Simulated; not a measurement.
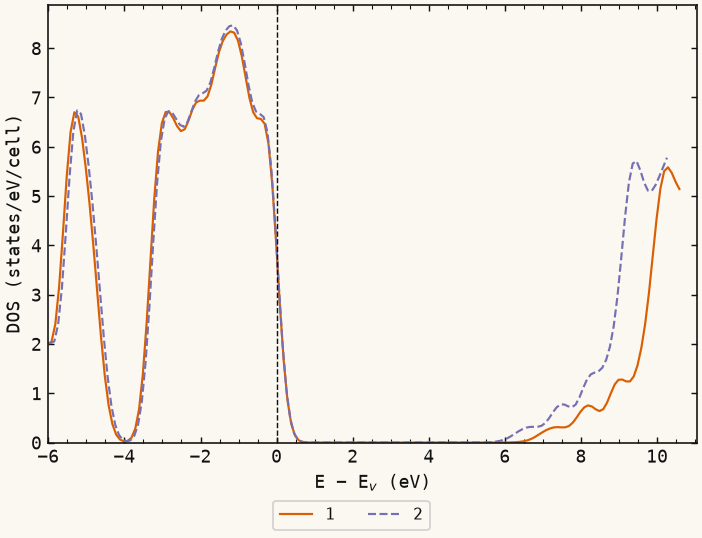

Total densities of states of SiO₂, space group P3_121, 9 atoms in the cell (a = 4.915 Å, c = 5.431 Å (hexagonal axes)), by two methods on the same cell. The DOS curves are built from the levels of the k mesh with Gaussians 0.55 eV wide, which also blur the band edges; ripples of that width can come from the mesh. Each is counted from its own valence-band top.

Which curve is which? The methods: r2SCAN, PBE.

Answer. 1 is r2SCAN; 2 is PBE. r2SCAN gives a gap of 6.60 eV and PBE gives a gap of 5.95 eV.

Settings. r2SCAN: built-in PAW, no spin polarisation, no spin-orbit coupling, 6×6×5 k mesh, 500 eV cutoff, Fermi-Dirac smearing of 0.05 eV. PBE: built-in PAW, no spin polarisation, no spin-orbit coupling, 6×6×5 k mesh, 420 eV cutoff, Fermi-Dirac smearing of 0.05 eV.

Gaps are the smallest over all k points computed. The cell is at 6 GPa in PBE and 0 GPa in r2SCAN. LDA, GGA and most meta-GGA functionals understate gaps. r2SCAN: the PAW data sets were made with another functional.

Wall times with 9 atoms in the input: r2SCAN band structure, 17 s on 4 threads of Arm Neoverse V2; PBE band structure, 18 s on 4 threads of Arm Neoverse V1. This isn't a like-for-like benchmark. The hosts were shared, so the times are rough. The program was a development build.
